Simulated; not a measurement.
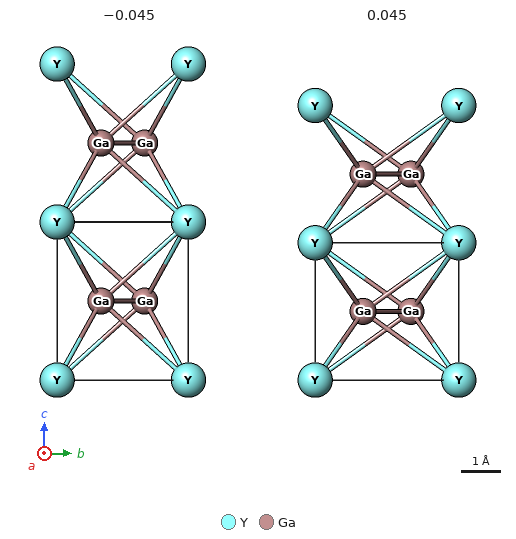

Crystalline YGa₂ (set up in P6/mmm), under biaxial strain in the a–b plane (c relaxed, atoms fixed by symmetry), with energies (extrapolated to zero smearing) counted from the relaxed crystal, which is the row at zero. The picture shows the first and the last member. Style: ball-and-stick. Shown: the cell of the calculation, repeated 1 × 1 × 2 with one cell outlined, along the a axis.

Computed with an electronic-structure code: DFT PBEsol, scalar-relativistic, plane waves, PAW. Set-up: plane-wave cutoff 420 eV; k-point mesh 12 × 12 × 10; occupations gaussian; smearing width 0.1 eV; no spin polarisation; force threshold 0.008 eV/Å.

```
strain  energy (meV/atom)  a (Å)  c (Å)
−0.045              64.58  3.978  4.149
 −0.03                  ?      ?      ?
−0.015               5.98  4.103  4.079
   0.0               0.00  4.166  4.032
 0.015               5.17  4.228  3.943
  0.03              12.55  4.291  3.785
 0.045              20.00  4.353  3.604
```

Question: Fill in the missing row.

Answer: A parabola through three neighbouring rows (−0.045, −0.015, 0.0) gives, with Lagrange weights, (0.3333)(64.58) + (1.0000)(5.98) + (−0.3333)(0.00) = 27.50 meV/atom. The calculation gives 26.65 meV/atom (a = 4.041 Å, c = 4.114 Å). The estimate is 0.85 meV/atom too high. From the first member to the last: Ga–Ga 2.297 → 2.513 Å.

The whole series:

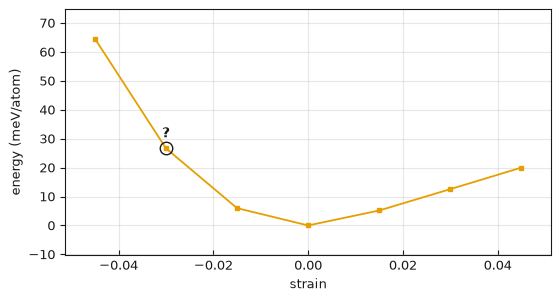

Wall time of the runs with 3 atoms in the input, where recorded: PBEsol single point, 9.9 s; PBEsol cell relaxation (6 runs), 57 to 93 s each. They ran on one thread (processor not recorded). Each time covers all that its run computed. The program was a development build.
